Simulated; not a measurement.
## Electronic structure of ZrBr₄ in real space

The calculation's input:

```
crystal:
  lattice:
    - [12.7106865686, 0.0, 0.0]
    - [0.0, 12.7106865686, 0.0]
    - [0.0, 0.0, 12.7106865686]
  atoms:
    - { symbol: Zr, position: [0.1343468129, 0.1343468129, 0.1343468129] }
    - { symbol: Zr, position: [0.8656531871, 0.8656531871, 0.8656531871] }
    - { symbol: Zr, position: [0.3656531871, 0.8656531871, 0.6343468129] }
    - { symbol: Zr, position: [0.8656531871, 0.6343468129, 0.3656531871] }
    - { symbol: Zr, position: [0.6343468129, 0.1343468129, 0.3656531871] }
    - { symbol: Zr, position: [0.1343468129, 0.3656531871, 0.6343468129] }
    - { symbol: Zr, position: [0.6343468129, 0.3656531871, 0.8656531871] }
    - { symbol: Zr, position: [0.3656531871, 0.6343468129, 0.1343468129] }
    - { symbol: Br, position: [0.9753980367, 0.5184781935, 0.2534538912] }
    - { symbol: Br, position: [0.0246019633, 0.4815218065, 0.7465461088] }
    - { symbol: Br, position: [0.5246019633, 0.4815218065, 0.7534538912] }
    - { symbol: Br, position: [0.0246019633, 0.0184781935, 0.2465461088] }
    - { symbol: Br, position: [0.2534538912, 0.9753980367, 0.5184781935] }
    - { symbol: Br, position: [0.4753980367, 0.5184781935, 0.2465461088] }
    - { symbol: Br, position: [0.9753980367, 0.9815218065, 0.7534538912] }
    - { symbol: Br, position: [0.7465461088, 0.0246019633, 0.4815218065] }
    - { symbol: Br, position: [0.4753980367, 0.9815218065, 0.7465461088] }
    - { symbol: Br, position: [0.7534538912, 0.5246019633, 0.4815218065] }
    - { symbol: Br, position: [0.5246019633, 0.0184781935, 0.2534538912] }
    - { symbol: Br, position: [0.2465461088, 0.4753980367, 0.5184781935] }
    - { symbol: Br, position: [0.2465461088, 0.0246019633, 0.0184781935] }
    - { symbol: Br, position: [0.7534538912, 0.9753980367, 0.9815218065] }
    - { symbol: Br, position: [0.7465461088, 0.4753980367, 0.9815218065] }
    - { symbol: Br, position: [0.2534538912, 0.5246019633, 0.0184781935] }
    - { symbol: Br, position: [0.5184781935, 0.2534538912, 0.9753980367] }
    - { symbol: Br, position: [0.4815218065, 0.7465461088, 0.0246019633] }
    - { symbol: Br, position: [0.0184781935, 0.2465461088, 0.0246019633] }
    - { symbol: Br, position: [0.9815218065, 0.7534538912, 0.9753980367] }
    - { symbol: Br, position: [0.9815218065, 0.7465461088, 0.4753980367] }
    - { symbol: Br, position: [0.0184781935, 0.2534538912, 0.5246019633] }
    - { symbol: Br, position: [0.4815218065, 0.7534538912, 0.5246019633] }
    - { symbol: Br, position: [0.5184781935, 0.2465461088, 0.4753980367] }
    - { symbol: Br, position: [0.2469441463, 0.2469441463, 0.2469441463] }
    - { symbol: Br, position: [0.7530558537, 0.7530558537, 0.7530558537] }
    - { symbol: Br, position: [0.2530558537, 0.7530558537, 0.7469441463] }
    - { symbol: Br, position: [0.7530558537, 0.7469441463, 0.2530558537] }
    - { symbol: Br, position: [0.7469441463, 0.2469441463, 0.2530558537] }
    - { symbol: Br, position: [0.2469441463, 0.2530558537, 0.7469441463] }
    - { symbol: Br, position: [0.7469441463, 0.2530558537, 0.7530558537] }
    - { symbol: Br, position: [0.2530558537, 0.7469441463, 0.2469441463] }
basis:
  ecutwfc: 420
kpoints:
  mp_grid: { grid: [2, 2, 2] }
hamiltonian:
  xc: pbe
scf:
  occupations: { method: gaussian, width: 0.02 }
output:
  forces: true
  stress: true
  eigenvalues: true
  write_density: true
  write_potential: true
  elf: true
  volumetric_format: npy
relax:
  adjacent_minimum: "off"
  f_tol: 0.01
  max_steps: 80
  cell: { stress_tol: 0.05 }
```

Launched as:

```sh
dft run input.yaml --threads 4 --pin off --max-ram 10240MiB --backend cpu --events-out ev --progress --plain --runs-dir out
```

Below, planes, directions and counts refer to the conventional cell (a = 12.71 Å, b = 12.71 Å, c = 12.71 Å, α = 90.00°, β = 90.00°, γ = 90.00°).

The fields are those of the relaxed geometry.

Space group Pa-3; a cell that goes back to a database of computed crystals (as listed there, or changed since), not necessarily the ambient phase; started from the database_205 prototype, which need not be the ambient phase.

Level of theory: DFT PBE, scalar-relativistic, plane waves, PAW.

The density is the valence pseudo-density of a PAW calculation; it isn't the true density close to the nuclei.

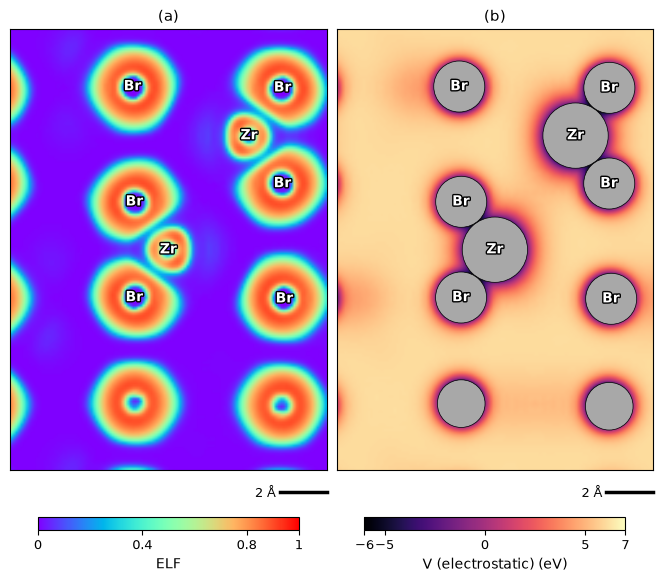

Figure 1. (a) ELF; (b) electrostatic potential energy of an electron on the (101) plane of the conventional cell. Grey discs cover the atomic cores in the potential map.

What do the fields say about this system?

- The plane passes through Zr and Br nuclei.
- Atoms just off the plane (Br, 0.4 Å away) can leave unmarked features too.
- Zr–Br (2.48 Å): the ELF is about 0.45 at the midpoint.
- The features right at Zr lie inside the PAW spheres, where the map follows smoothed inner orbitals and isn't to be read closely.
- Outside the cores the potential energy rises away from the atoms and is highest about 2.9 Å from the nearest atoms; its zero is arbitrary.

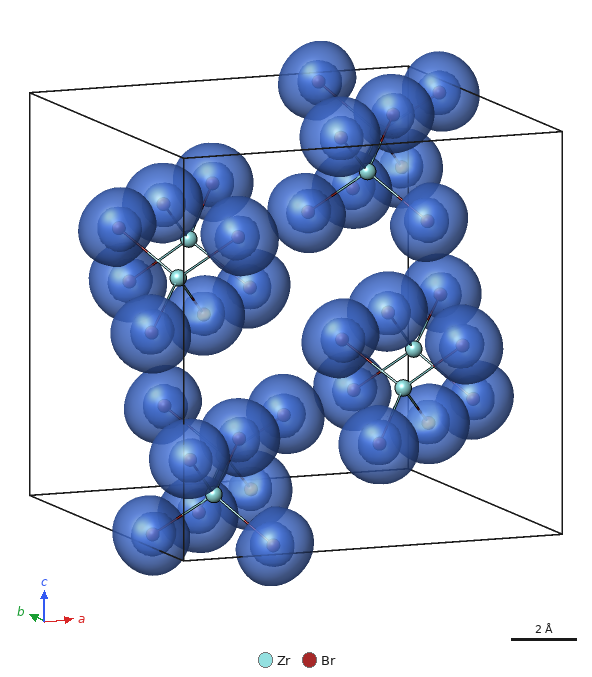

Figure 2. Isosurface of the ELF at 0.8 (blue), seen slightly off an axis. Only the valence region is drawn (cores and ρ < 0.01 e/Å³ removed). Sticks mark near contacts.

Identify the bonds, lone pairs and shells in this picture.

The surface consists of 32 regions wrapped around Br (the valence shell of each), counted in one cell of 40 atoms. Regions shared between cells count once.

Metal or insulator at this level of theory?

It is gapped, with a Kohn–Sham gap of 3.8 eV at the computed k-points (the band edges may lie off the mesh, which would make the gap smaller).

Run time: the PBE cell relaxation behind this (40 atoms in its input) took 38 s of wall time on 4 threads of Intel Xeon 6975P-C (Granite Rapids), with a peak memory of 7.2 GiB. The host was shared with other jobs. The program was a development build.
